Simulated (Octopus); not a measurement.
# Mg2Ge (Fm-3m) in Octopus: reference runs

Reference runs on Mg2Ge: the cell as given.

All numbers are computed with Octopus 16.4; they aren't measurements. Logs are shortened: lines on timing, memory, paths and dates and some standing lists are left out, and cuts for length are marked.

### Step 1. Starting point

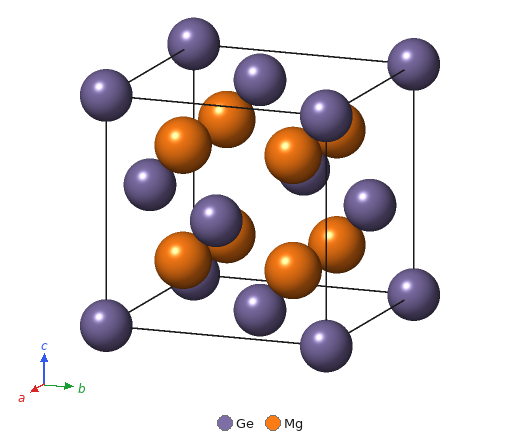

The structure, seen slightly off an axis (germanium purple, magnesium orange).

### Step 2. Single point, PBE

Contents of inp:

```
CalculationMode = gs
UnitsOutput = eV_Angstrom
PeriodicDimensions = 3
ExperimentalFeatures = yes
PseudopotentialSet = pseudodojo_pbe
%LatticeParameters
 1*angstrom | 1*angstrom | 1*angstrom
%
%LatticeVectors
 0 | 3.189 | 3.189
 3.189 | 0 | 3.189
 3.189 | 3.189 | 0
%
%ReducedCoordinates
 "Ge" | 0 | 0 | 0
 "Mg" | 0.75 | 0.75 | 0.75
 "Mg" | 0.25 | 0.25 | 0.25
%
%Spacing
 0.13264491*angstrom | 0.13264491*angstrom | 0.13264491*angstrom
%
DerivativesOrder = 8
%KPointsGrid
 7 | 7 | 7
%
KPointsUseSymmetries = yes
XCFunctional = gga_x_pbe + gga_c_pbe
SmearingFunction = fermi_dirac
Smearing = 0.05*eV
ExtraStates = 7
Eigensolver = chebyshev_filter
ConvRelDens = 3e-7
MaximumIter = 120
```

Potentials or basis: pseudodojo_pbe (PseudoDojo 0.5, PBE).

The run is started by

```console
$ OMP_NUM_THREADS=1 octopus > out.log
```

out.log:

```text
Running octopus

Version                : 16.4
Optional libraries     :

************************** Calculation Mode **************************
Input: [CalculationMode = gs]
**********************************************************************

Input: [SpinComponents = unpolarized]

******************************* Space ********************************
Octopus will run in 3 dimension(s).
Octopus will treat the system as periodic in 3 dimension(s).
**********************************************************************

Input: [AllElectronType = no]
Input: [PseudopotentialSet = pseudodojo_pbe]
Reading Coordinates from ReducedCoordinates block

****************************** Species *******************************
  Species 'Ge'
    type             : pseudopotential
    file             : 'Ge.upf'
    file format      : UPF2
    valence charge   : 14.0
    atomic number    :  32
    form on file     : kleinman-bylander
    lmax             : 2
    llocal           : -1
    projectors per l : 2
    total projectors : 6
    application form : kleinman-bylander
    orbitals         :  9
    bound orbitals   :  9

  Species 'Mg'
    type             : pseudopotential
    file             : 'Mg.upf'
    file format      : UPF2
    valence charge   : 10.0
    atomic number    :  12
    form on file     : kleinman-bylander
    lmax             : 1
    llocal           : -1
    projectors per l : 2
    total projectors : 4
    application form : kleinman-bylander
    orbitals         :  5
    bound orbitals   :  5

**********************************************************************

***************************** Symmetries *****************************
Space group No.  225
International: Fm-3m
Schoenflies: Oh^5
Info: The system has    48 symmorphic symmetries that can be used.
  Index                Rotation matrix                      Fractional translations
    1 :     1   0   0     0   1   0     0   0   1      0.000000    0.000000    0.000000
    2 :    -1   0   0     0  -1   0     0   0  -1      0.000000    0.000000    0.000000
    3 :     1   0  -1     1   0   0     1  -1   0      0.000000    0.000000    0.000000
    4 :    -1   0   1    -1   0   0    -1   1   0      0.000000    0.000000    0.000000
    5 :     0   1  -1     1   0  -1     0   0  -1      0.000000    0.000000    0.000000
    6 :     0  -1   1    -1   0   1     0   0   1      0.000000    0.000000    0.000000
[... 40 lines left out ...]
   47 :     0   1  -1    -1   1   0     0   1   0      0.000000    0.000000    0.000000
   48 :     0  -1   1     1  -1   0     0  -1   0      0.000000    0.000000    0.000000
Info: The system also has     0 nonsymmorphic symmetries (not used for electrons).
**********************************************************************

Input: [CurvMethod = curv_affine]
Input: [DerivativesStencil = stencil_stargeneral]

****************************** Lattice *******************************
  Lattice Vectors [A]
    0.000000    3.189000    3.189000
    3.189000    0.000000    3.189000
    3.189000    3.189000    0.000000
  Cell volume =            64.8625 [A^3]
  Reciprocal-Lattice Vectors [A^-1]
   -0.985134    0.985134    0.985134
    0.985134   -0.985134    0.985134
    0.985134    0.985134   -0.985134
  Cell angles [degree]
    alpha =   60.000
    beta  =   60.000
    gamma =   60.000
**********************************************************************
[... 111 lines left out ...]
Info: Ground-state allocation done.
Info: Could not find 'restart/gs' directory for restart.
[... 5 lines left out ...]

**************************** Eigensolver *****************************
Input: [Eigensolver = chebyshev_filter]
Input: [SubspaceDiagonalization = standard]
**********************************************************************

Input: [MixField = potential] (what to mix during SCF cycles)
Input: [MixingScheme = broyden]
Info: Mixing uses    4 steps and restarts after   20 steps.
Input: [LCAOStart = lcao_states]
Input: [LCAOScaleFactor = 1.000]
Input: [LCAOMaximumOrbitalRadius = 10.58 A]

** Warning:
**   Cannot do LCAO for all states because there are not enough atomic orbitals.
**   Required: 24. Available: 19. 5 orbitals will be randomized.

Info: Unnormalized total charge =     34.008073
Info: Renormalized total charge =     34.000000
Info: Setting up Hamiltonian.
Info: Performing initial LCAO calculation with     19 orbitals.
Info: Getting Hamiltonian matrix elements.

Eigenvalues [eV]
 #st  Spin   Eigenvalue      Occupation
#k =       1, k = (  0.000000,  0.000000,  0.000000)
   1   --   -72.992448       2.000000
   2   --   -72.989577       2.000000
   3   --   -39.792877       2.000000
   4   --   -39.788757       2.000000
   5   --   -39.788757       2.000000
   6   --   -39.779053       2.000000
[... 11 lines left out ...]
  18   --     3.506155       2.000000
  19   --     8.617913       0.000000
#k =       2, k = (  0.142857,  0.000000,  0.000000)
   1   --   -72.956415       2.000000
   2   --   -72.953660       2.000000
   3   --   -39.493280       2.000000
   4   --   -39.489609       2.000000
   5   --   -39.478854       2.000000
   6   --   -39.475183       2.000000
[... 11 lines left out ...]
  18   --     4.769674       2.000000
  19   --     8.856707       0.000000
[... 18 further k-points ...]
Fermi energy =     6.396232 eV
Generating random wavefunctions for states       20 and above
Orthogonalizing wavefunctions.
Info: Ground-state restart information will be written to 'restart/gs'.
Info: SCF using complex wavefunctions.
Info: Starting SCF iteration.

** Warning:
**   Symmetrization discrepancy ratio (scalar) =  2.41746E-03

*********************** SCF CYCLE ITER #    1 ************************
 etot  = -5.68046213E+03 abs_ev   =  1.38E+02 rel_ev   =  1.35E-01
 ediff =        2.09E+02 abs_dens =  2.06E+00 rel_dens =  6.07E-02
Matrix vector products: 500
Converged eigenvectors: 0

#  State  KPoint  Eigenvalue [eV]  Occupation    Error
      1       1      -72.993965    2.000000   ( 7.0E-08)
      1       2      -72.993812    2.000000   ( 7.7E-06)
      1       3      -72.993770    2.000000   ( 1.3E-05)
      1       4      -72.993576    2.000000   ( 1.3E-05)
      1       5      -72.993461    2.000000   ( 1.7E-05)
      1       6      -72.993382    2.000000   ( 2.1E-05)
      1      10      -72.993332    2.000000   ( 2.8E-05)
      1       9      -72.993139    2.000000   ( 2.2E-05)
[... 23 lines left out ...]
     24      13       12.806432    0.000000   ( 1.3E-01)
     24      12       12.986071    0.000000   ( 1.4E-01)
     24       1       13.129532    0.000000   ( 3.7E-02)
     24      18       13.150755    0.000000   ( 9.3E-02)
     24      16       13.174614    0.000000   ( 1.1E-01)
     24      19       13.222162    0.000000   ( 9.5E-02)
     24      17       13.581761    0.000000   ( 1.1E-01)
     24      20       14.204022    0.000000   ( 9.4E-02)

Density of states:

--------------------------%-------------------------------------------
--------------------------%-------------------------------------------
--------------------------%-------------%-----------------------------
--------------------------%-------------%-----------------------------
--------------------------%-------------%-----------------------------
--------------------------%-------------%-----------------------------
--------------------------%-------------%-----------------------------
%-------------------------%-------------%-----------------------------
%-------------------------%-------------%-----------%---%-%--%%-%-----
%-------------------------%-------------%-----------%---%%%--%%%%%%%%-
                                                           ^

Fermi energy =     1.979339 eV

**********************************************************************

** Warning:
**   Symmetrization discrepancy ratio (scalar) =  2.20483E-03

*********************** SCF CYCLE ITER #    2 ************************
 etot  = -5.66190030E+03 abs_ev   =  4.90E+00 rel_ev   =  4.84E-03
 ediff =        6.82E-01 abs_dens =  5.09E-01 rel_dens =  1.50E-02
Matrix vector products: 500
Converged eigenvectors: 0
[... 139 lines left out ...]
*********************** SCF CYCLE ITER #   14 ************************
 etot  = -5.66392880E+03 abs_ev   =  3.45E-04 rel_ev   =  3.39E-07
 ediff =        2.18E-05 abs_dens =  4.45E-06 rel_dens =  1.31E-07
Matrix vector products: 500
Converged eigenvectors: 26

#  State  KPoint  Eigenvalue [eV]  Occupation    Error
      1       1      -74.073550    2.000000   ( 2.7E-08)
      1       2      -74.073405    2.000000   ( 4.4E-08)
      1       3      -74.073366    2.000000   ( 2.7E-08)
      1       4      -74.073182    2.000000   ( 2.7E-08)
      1       5      -74.073074    2.000000   ( 2.7E-08)
      1       6      -74.072999    2.000000   ( 4.3E-08)
      1      10      -74.072953    2.000000   ( 3.6E-08)
      1       9      -74.072770    2.000000   ( 2.6E-08)
[... 23 lines left out ...]
     24      16       11.199039    0.000000   ( 1.9E-02)
     24      14       11.221050    0.000000   ( 3.0E-02)
     24      10       11.286947    0.000000   ( 4.2E-02)
     24      11       11.306617    0.000000   ( 2.0E-02)
     24      19       12.092165    0.000000   ( 2.9E-02)
     24      18       12.293416    0.000000   ( 3.4E-02)
     24      17       12.376765    0.000000   ( 3.5E-02)
     24      20       12.826202    0.000000   ( 2.5E-02)

Density of states:

--------------------------%-------------------------------------------
--------------------------%-------------------------------------------
--------------------------%---------------%---------------------------
--------------------------%---------------%---------------------------
--------------------------%---------------%---------------------------
--------------------------%---------------%---------------------------
--------------------------%---------------%---------------------------
%-------------------------%---------------%-----------------------%---
%-------------------------%---------------%----------------%--%%%-%---
%-------------------------%---------------%----------%%--%%%%-%%%%%%--
                                                             ^

Fermi energy =     2.177748 eV

**********************************************************************

Info: SCF converged in   14 iterations

** Warning:
**   Some of the states are not fully converged!

Info: Number of matrix-vector products:       7000
Info: Finished writing information to 'restart/gs'.

Octopus emitted 17 warnings.
```

Wall time 4.9 min (1 thread of Arm Neoverse V2, shared host); peak memory 0.95 GiB.

What came out:

```yaml
Free_energy: -5663.9294 eV
Band_gap_on_the_k_mesh: 0.27 eV, indirect (least direct gap 1.04 eV)
```

Caveat: an odd mesh through Γ misses points on the zone boundary, where band edges often lie.
